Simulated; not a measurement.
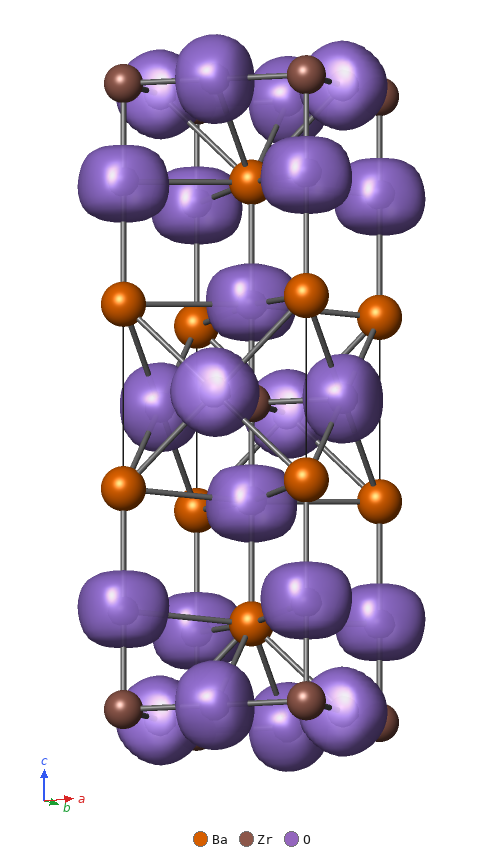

*Ba₂ZrO₄. Isosurface of the ELF at 0.65 (purple), seen at an oblique angle. Only the valence region is drawn (cores and ρ < 0.01 e/Å³ removed). Sticks mark near contacts.*

Space group I4/mmm; started from the measured structure prototype, which need not be the ambient phase.

Level of theory: DFT, PBE, plane waves, PAW.

Core electrons are frozen (PAW), and the valence fields are smoothed inside the atomic spheres.

```
Ba Zr O
1.0
     4.22162    0.00000    0.00000
     0.00000    4.22162    0.00000
     0.00000    0.00000   13.51116
Ba Zr O
4 2 8
Cartesian
  0.0000 0.0000 4.7658
  2.1108 2.1108 11.5214
  2.1108 2.1108 1.9898
  0.0000 0.0000 8.7454
  0.0000 0.0000 0.0000
  2.1108 2.1108 6.7556
  0.0000 0.0000 2.1284
  2.1108 2.1108 8.8840
  2.1108 2.1108 4.6272
  0.0000 0.0000 11.3827
  0.0000 2.1108 0.0000
  2.1108 0.0000 6.7556
  2.1108 0.0000 0.0000
  0.0000 2.1108 6.7556
```

Identify the bonds, lone pairs and shells in this picture.

Answer. The surface consists of eight regions wrapped around O (the valence shell of each), counted in one cell of 14 atoms. Regions shared between cells count once. Profiles from the grid: Zr–O (2.11 Å): the ELF peaks at about 0.85 in the valence shell of O, 0.6 Å from its nucleus, and drops to about 0.20 between the two atoms; no localised pair shows between them. Ba–O (2.64 Å): the ELF is about 0.15 at the midpoint: a closed-shell, largely ionic contact.

Time and hardware: the PBE relaxation behind this (7 atoms in its input) took 57 s (wall time) on 2 threads of AMD EPYC 7R13 (Zen 3), with a peak memory of 0.71 GiB. The command was `dft run input.yaml --threads 2 --pin off --max-ram 29491MiB --backend cpu --events-out ev --progress --plain --runs-dir out`. The host was shared, so the time is rough. The program was a development build.
